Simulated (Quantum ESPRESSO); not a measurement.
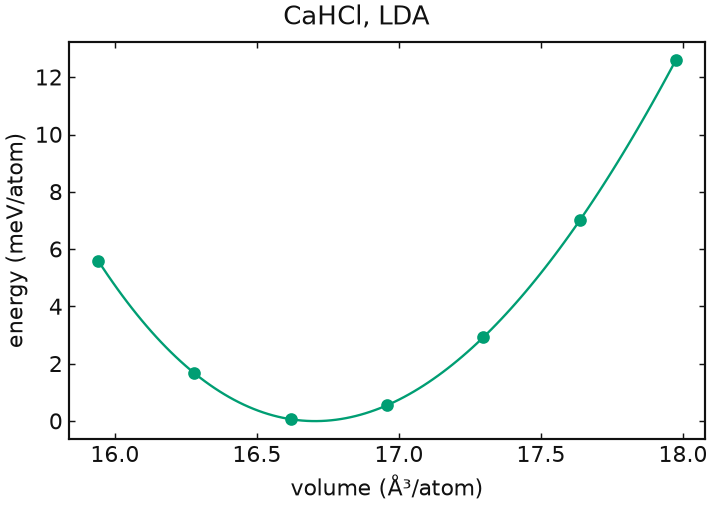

The picture above shows the energy against volume for CaHCl, space group P4/nmm (No. 129).

Structure:
```
Ca Cl H
1.0
     3.85100    0.00000    0.00000
     0.00000    3.85100    0.00000
     0.00000    0.00000    6.86100
Ca Cl H
2 2 2
Direct
  0.50000 0.00000 0.85400
  0.00000 0.50000 0.14600
  0.50000 0.00000 0.30500
  0.00000 0.50000 0.69500
  0.50000 0.50000 0.00000
  0.00000 0.00000 0.00000
```

Calculation (Quantum ESPRESSO 7.5): plane-wave DFT, no spin polarisation; energies at scaled volumes of the given cell, shape and fractions fixed, counted from the fit's minimum, third-order Birch-Murnaghan fit. Level: LDA.

```csv
setting,value
k mesh,7×7×4
occupations,Fermi–Dirac
smearing width,0.05 eV
potentials,GBRV 1.5 LDA
wave cutoff,612.3 eV
density cutoff,4898 eV
```

From this curve and the settings, what does the calculation give for the pressure at the same points?

The pressure falls from 2.40 GPa at volume 15.94 Å³/atom to −3.02 GPa at 17.98 Å³/atom, and changes sign near 16.69 Å³/atom.

```
volume (Å³/atom)  pressure (GPa)
           15.94            2.40
           16.28            1.25
           16.62            0.21
           16.96           -0.73
           17.30           -1.57
           17.64           -2.34
           17.98           -3.02
```

Keep in mind: the atomic fractions, and in a volume scan the shape, are frozen while scaling, which makes layered, chain and framework solids too stiff.

Cost: the LDA equation of state behind this (6 atoms in its input) took 2.2 min on 2 MPI ranks of Intel Xeon 6975P-C (Granite Rapids). The command was `OMP_NUM_THREADS=1 mpirun -n 2 pw.x -nk 2 -in pw.in > pw.out`. The host was shared with other jobs.
